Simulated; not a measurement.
Given this structure:

```cif
data_structure
_symmetry_space_group_name_H-M 'P 1'
_symmetry_Int_Tables_number 1
_cell_length_a 4.0417
_cell_length_b 4.0417
_cell_length_c 6.6412
_cell_angle_alpha 90.000
_cell_angle_beta 90.000
_cell_angle_gamma 120.000
_cell_volume 93.95
loop_
_atom_site_label
_atom_site_type_symbol
_atom_site_fract_x
_atom_site_fract_y
_atom_site_fract_z
_atom_site_occupancy
Al1 Al 0.33333 0.66667 0.99930 1
Al2 Al 0.66667 0.33333 0.49930 1
As1 As 0.33333 0.66667 0.62470 1
As2 As 0.66667 0.33333 0.12470 1
```

Give a crystallographic description of this input.

Answer. The structure is one of AlAs. Space group: P6_3mc (No. 186). Lattice: primitive hexagonal. The prototype is wurtzite. There are 4 atoms in the cell: 2 Al, 2 As. The polyhedra are AlAs4 tetrahedra; they share corners. Al is coordinated by four As in a tetrahedral arrangement at 2.48 to 2.49 Å. Each As atom has four Al in a tetrahedral arrangement at 2.48 to 2.49 Å around it. The bonds build a three-dimensional framework.

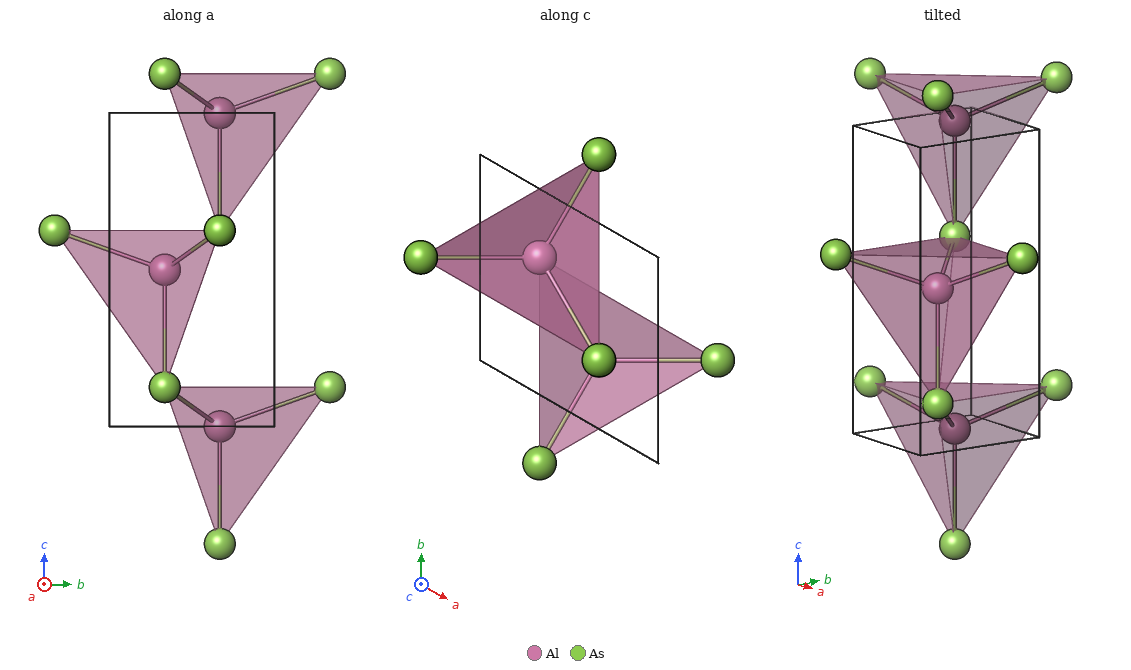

Shown here is a polyhedral view of the crystal, taken along the a axis, along the c axis and slightly off an axis. The edges of the conventional unit cell are marked. Some neighbours outside the box are added. Colours: aluminium pink, arsenic green.

Source of the structure: a structure listed in the Materials Project. Earlier steps of the study may have refined or changed the cell and positions. The program was used for an electronic-structure calculation on it.

A run of the PBE single point behind this (16 atoms in its input) took 1.9 s (wall time) on 4 threads of Arm Neoverse V1, with a peak memory of 0.89 GiB. Launch command: `dft run input.yaml --threads 4 --pin off --max-ram 8192MiB --backend cpu --events-out ev --progress --plain --runs-dir out`. The host was shared, and the program was a development build.
